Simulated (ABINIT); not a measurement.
## Geometry relaxation, with input and output: Pt (part 1 of 3)

Pt (2 atoms in the cell), computed with Kohn-Sham DFT of a periodic cell, LDA, PseudoDojo NC SR LDA v0.4.1 standard, no spin polarisation (ABINIT 10.8.3).

The structure derives from a Materials Project entry.

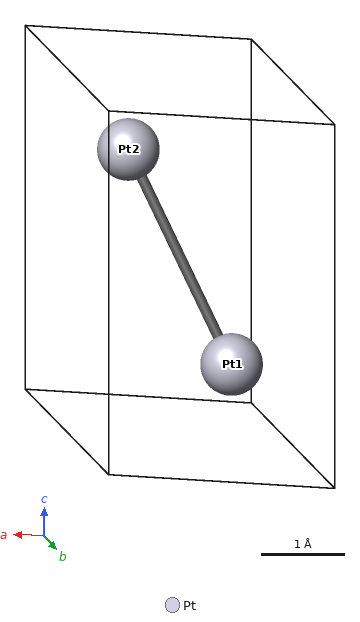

*The starting structure (ball-and-stick view of the cell of the calculation, seen at an oblique angle; atoms are numbered from 1 in the order of the input). An atom can appear more than once, as a periodic image.*

Near neighbours in the periodic cell (some may lie outside the picture): Pt has 12 Pt at 2.76 to 2.88 Å.

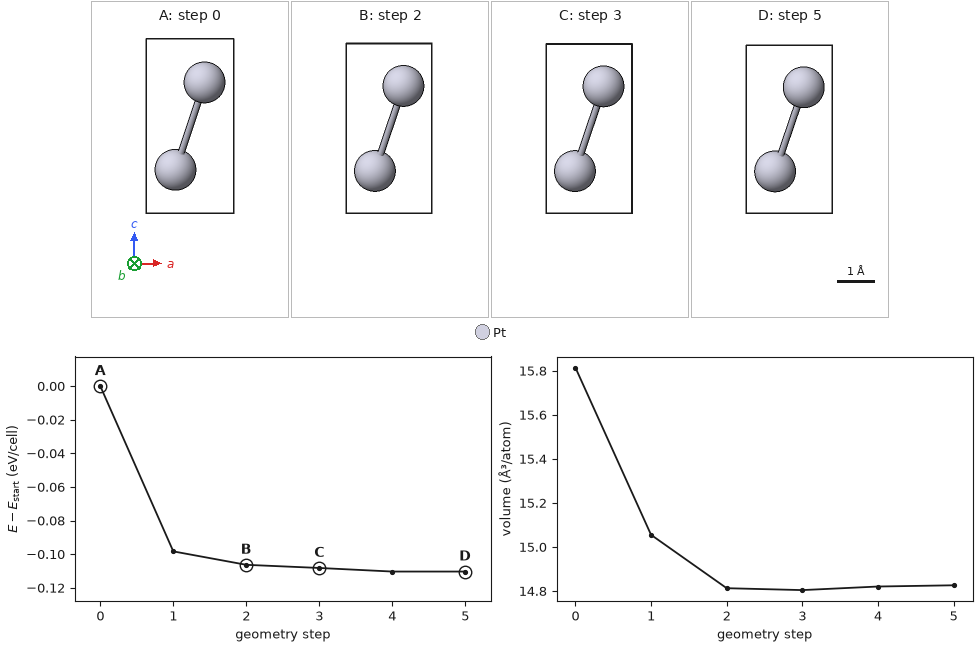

*Frames of the relaxation (ball-and-stick view of the cell of the calculation, along the b axis) above the curves, on which the letters mark them (steps are counted from 0).*

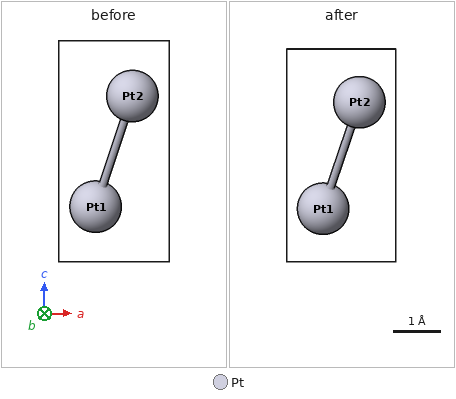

*Before (left) and after (right) the relaxation, at one scale (ball-and-stick view of the cell of the calculation, along the b axis).*

The atoms keep their places relative to the cell (all moves are under 0.005 Å). The volume changes by −6.2 %, with a = b 2.761 → 2.724 Å (−1.3 %), c 4.792 → 4.613 Å (−3.7 %). Among the contacts that change: Pt1–Pt2 2.878 → 2.792 Å, Pt1–Pt1 2.761 → 2.724 Å. The space group stays P6_3/mmc (No. 194). After 5 geometry steps the energy has fallen by 0.110 eV per cell of the calculation. All forces vanish by symmetry, so only the cell relaxes. (Atoms are counted from 1 in the order of the input.)

The input and output of the run follow.

Input
```
# Pseudopotentials
pp_dirpath "./"
pseudos "Pt.upf"

# Structure
acell 2.7606656158 2.7606656158 4.792134 Angstrom
rprim
     1.0000000000     0.0000000000     0.0000000000
    -0.5000000000     0.8660254038     0.0000000000
     0.0000000000     0.0000000000     1.0000000000
ntypat 1
znucl 78
natom 2
typat 1 1
chkprim 0
chksymtnons 0
tolsym 1.0e-6
xred
            1/3            2/3            1/4
            2/3            1/3            3/4

# Plane-wave basis
ecut 40.0
ecutsm 0.5

# k points
kptopt 1
ngkpt 8 8 4
nshiftk 1
shiftk 0.0 0.0 0.0

# Exchange and correlation
ixc 7

# Bands and occupations
nband 22
occopt 3
tsmear 0.05 eV

# SCF cycle
nstep 80
tolvrs 1.0e-12

# Output
iomode 3
prteig 0
prtebands 0
prtwf 0
prtden 0

# Relaxation
ionmov 2
optcell 2
ntime 50
tolmxf 2.0e-5
dilatmx 1.08
```

Command:
```bash
mpirun --bind-to none -np 4 abinit run.abi > log 2>&1
```

The program's output
```
.Version 10.8.3 of ABINIT
 Symmetries : space group P6_3/m m c (#194); Bravais hP (primitive hexag.)
================================================================================
 Values of the parameters that define the memory need of the present run
     intxc =       0    ionmov =       2      iscf =       7    lmnmax =       8
     lnmax =       8     mgfft =      60  mpssoang =       4    mqgrid =    3001
     natom =       2  nloc_mem =       1    nspden =       1   nspinor =       1
    nsppol =       1      nsym =      24    n1xccc =    2501    ntypat =       1
    occopt =       3   xclevel =       1
       mpw =        3262          nfft =       77760          nkpt =          30
================================================================================
================================================================================

--------------------------------------------------------------------------------
------------- Echo of variables that govern the present computation ------------
--------------------------------------------------------------------------------
 -outvars: echo values of preprocessed input variables --------
            acell      5.2169019391E+00  5.2169019391E+00  9.0558208187E+00 Bohr
              amu      1.95080000E+02
          chkprim           0
      chksymtnons           0
          dilatmx      1.08000000E+00
             ecut      4.00000000E+01 Hartree
           ecutsm      5.00000000E-01 Hartree
           ionmov           2
              ixc           7
         kptrlatt        8    0    0      0    8    0      0    0    4
          kptrlen      3.62232833E+01
            natom           2
            nband          22
            ngfft          36      36      60
             nkpt          30
            nstep          80
             nsym          24
            ntime          50
           ntypat           1
           occopt           3
          optcell           2
           prtden           0
        prtebands           0
           prteig           0
            prtwf           0
            rprim      1.0000000000E+00  0.0000000000E+00  0.0000000000E+00
                      -5.0000000000E-01  8.6602540380E-01  0.0000000000E+00
                       0.0000000000E+00  0.0000000000E+00  1.0000000000E+00
          spgroup         194
           tolmxf      2.00000000E-05
           tolsym      1.00000000E-06
           tolvrs      1.00000000E-12
           tsmear      1.83746611E-03 Hartree
            typat      1  1
           xangst      2.3831187898E-17  1.5938710365E+00  1.1980335000E+00
                       1.3803328079E+00  7.9693551823E-01  3.5941005000E+00
            xcart      4.5034418382E-17  3.0119797389E+00  2.2639552047E+00
                       2.6084509695E+00  1.5059898695E+00  6.7918656140E+00
             xred      3.3333333333E-01  6.6666666667E-01  2.5000000000E-01
                       6.6666666667E-01  3.3333333333E-01  7.5000000000E-01
            znucl       78.00000

================================================================================

 chkinp: Checking input parameters for consistency.

================================================================================
== DATASET  1 ==================================================================

--- !DatasetInfo
iteration_state: {dtset: 1, }
dimensions: {natom: 2, nkpt: 30, mband: 22, nsppol: 1, nspinor: 1, nspden: 1, mpw: 3262, }
cutoff_energies: {ecut:  40.0, pawecutdg:  -1.0, }
electrons: {nelect:   3.60000000E+01, charge:   0.00000000E+00, occopt:   3.00000000E+00, tsmear:   1.83746611E-03, }
meta: {optdriver: 0, ionmov: 2, optcell: 2, iscf: 7, paral_kgb: 0, }
...

 Exchange-correlation functional for the present dataset will be:
  LDA: Perdew-Wang 92 LSD fit to Ceperley-Alder data - ixc=7
  J.P.Perdew and Y.Wang, PRB 45, 13244 (1992)

 Real(R)+Recip(G) space primitive vectors, cartesian coordinates (Bohr,Bohr^-1):
 R(1)=  5.2169019  0.0000000  0.0000000  G(1)=  0.1916846  0.1106692  0.0000000
 R(2)= -2.6084510  4.5179696  0.0000000  G(2)=  0.0000000  0.2213384  0.0000000
 R(3)=  0.0000000  0.0000000  9.0558208  G(3)=  0.0000000  0.0000000  0.1104262
 Unit cell volume ucvol=  2.1344393E+02 bohr^3
 Angles (23,13,12)=  9.00000000E+01  9.00000000E+01  1.20000000E+02 degrees

 getcut: wavevector=  0.0000  0.0000  0.0000  ngfft=  36  36  60
         ecut(hartree)=     46.656   => boxcut(ratio)=   2.15479

--- Pseudopotential description ------------------------------------------------
- pspini: atom type   1  psp file is ./Pt.upf
  78.00000  18.00000  180309                  znucl, zion, pspdat
12 -1012 3 -1 1340                            pspcod,pspxc,lmax,lloc,mmax
     nproj     2     2     2     2

   1.91035336E+03                                ecore*ucvol(ha*bohr**3)
--------------------------------------------------------------------------------

================================================================================

=== [ionmov= 2] Broyden-Fletcher-Goldfarb-Shanno method (forces)
================================================================================

--- Iteration: ( 1/50) Internal Cycle: (1/1)
--------------------------------------------------------------------------------

---SELF-CONSISTENT-FIELD CONVERGENCE--------------------------------------------

--- !BeginCycle
iteration_state: {dtset: 1, itime: 1, icycle: 1, }
solver: {iscf: 7, nstep: 80, nline: 4, wfoptalg: 0, }
tolerances: {tolvrs: 1.00E-12, }
...

     iter   Etot(hartree)      deltaE(h)  residm     vres2
 ETOT  1  -261.14723522078    -2.611E+02 3.180E-01 2.642E+02
 ETOT  2  -261.33079776164    -1.836E-01 6.378E-03 1.874E+02
 ETOT  3  -261.36509601936    -3.430E-02 9.045E-03 1.388E-01
 ETOT  4  -261.36513233485    -3.632E-05 3.322E-03 7.647E-03
 ETOT  5  -261.36513422755    -1.893E-06 1.347E-03 3.023E-04
 ETOT  6  -261.36513428720    -5.965E-08 2.060E-03 1.206E-06
 ETOT  7  -261.36513428741    -2.098E-10 7.707E-04 2.850E-08
 ETOT  8  -261.36513428741    -3.126E-12 7.076E-04 2.888E-10
 ETOT  9  -261.36513428741    -3.979E-13 2.804E-04 8.670E-14

 At SCF step    9       vres2   =  8.67E-14 < tolvrs=  1.00E-12 =>converged.

 Cartesian components of stress tensor (hartree/bohr^3)
  sigma(1 1)=  5.15519931E-04  sigma(3 2)=  0.00000000E+00
  sigma(2 2)=  5.15519929E-04  sigma(3 1)=  0.00000000E+00
  sigma(3 3)=  5.95335458E-04  sigma(2 1)=  0.00000000E+00

--- !ResultsGS
iteration_state: {dtset: 1, itime: 1, icycle: 1, }
comment   : Summary of ground state results
lattice_vectors:
- [  5.2169019,   0.0000000,   0.0000000, ]
- [ -2.6084510,   4.5179696,   0.0000000, ]
- [  0.0000000,   0.0000000,   9.0558208, ]
lattice_lengths: [   5.21690,    5.21690,    9.05582, ]
lattice_angles: [ 90.000,  90.000, 120.000, ] # degrees, (23, 13, 12)
lattice_volume:   2.1344393E+02
convergence: {deltae: -3.979E-13, res2:  8.670E-14, residm:  2.804E-04, diffor: null, }
etotal    :  -2.61365134E+02
entropy   :   0.00000000E+00
fermie    :   5.49090147E-01
cartesian_stress_tensor: # hartree/bohr^3
- [  5.15519931E-04,   0.00000000E+00,   0.00000000E+00, ]
- [  0.00000000E+00,   5.15519929E-04,   0.00000000E+00, ]
- [  0.00000000E+00,   0.00000000E+00,   5.95335458E-04, ]
pressure_GPa:  -1.5950E+01
xred      :
- [  3.3333E-01,   6.6667E-01,   2.5000E-01, Pt]
- [  6.6667E-01,   3.3333E-01,   7.5000E-01, Pt]
cartesian_forces: # hartree/bohr
- [ -1.03227749E-28,  -5.95985688E-29,  -0.00000000E+00, ]
- [  1.03227749E-28,   5.95985688E-29,  -0.00000000E+00, ]
force_length_stats: {min:   1.19197138E-28, max:   1.19197138E-28, mean:   1.19197138E-28, }
...

 Integrated electronic density in atomic spheres:
 ------------------------------------------------
 Atom  Sphere_radius  Integrated_density
    1        2.00000         14.45528376
    2        2.00000         14.45528376

---OUTPUT-----------------------------------------------------------------------

 Cartesian coordinates (xcart) [bohr]
  4.50344183823117E-17  3.01197973891354E+00  2.26395520466274E+00
  2.60845096953628E+00  1.50598986945677E+00  6.79186561398822E+00
 Reduced coordinates (xred)
  3.33333333333333E-01  6.66666666666667E-01  2.50000000000000E-01
  6.66666666666667E-01  3.33333333333333E-01  7.50000000000000E-01
 Cartesian forces (fcart) [Ha/bohr]; max,rms= 1.03228E-28 6.88185E-29 (free atoms)
 -1.03227749135460E-28 -5.95985687501262E-29 -0.00000000000000E+00
  1.03227749135460E-28  5.95985687501262E-29 -0.00000000000000E+00
 Gradient of E wrt nuclear positions in reduced coordinates (gred)
  5.38529044630877E-28 -1.51193923070069E-44  0.00000000000000E+00
 -5.38529044630877E-28  1.51193923070069E-44 -0.00000000000000E+00
 Scale of Primitive Cell (acell) [bohr]
  5.21690193907256E+00  5.21690193907256E+00  9.05582081865096E+00
 Real space primitive translations (rprimd) [bohr]
  5.21690193907256E+00  0.00000000000000E+00  0.00000000000000E+00
 -2.60845096953628E+00  4.51796960837031E+00  0.00000000000000E+00
  0.00000000000000E+00  0.00000000000000E+00  9.05582081865096E+00
 Unitary Cell Volume (ucvol) [Bohr^3]=  2.13443925472843E+02
 Angles (23,13,12)= [degrees]
  9.00000000000000E+01  9.00000000000000E+01  1.19999999999554E+02
 Lengths [Bohr]
  5.21690193907256E+00  5.21690193914286E+00  9.05582081865096E+00
 Stress tensor in cartesian coordinates (strten) [Ha/bohr^3]
  5.15519930700710E-04  0.00000000000000E+00  0.00000000000000E+00
  0.00000000000000E+00  5.15519929175222E-04  0.00000000000000E+00
  0.00000000000000E+00  0.00000000000000E+00  5.95335458415627E-04
 Total energy (etotal) [Ha]= -2.61365134287414E+02

--- Iteration: ( 2/50) Internal Cycle: (1/1)
--------------------------------------------------------------------------------

---SELF-CONSISTENT-FIELD CONVERGENCE--------------------------------------------

--- !BeginCycle
iteration_state: {dtset: 1, itime: 2, icycle: 1, }
solver: {iscf: 7, nstep: 80, nline: 4, wfoptalg: 0, }
tolerances: {tolvrs: 1.00E-12, }
...
```
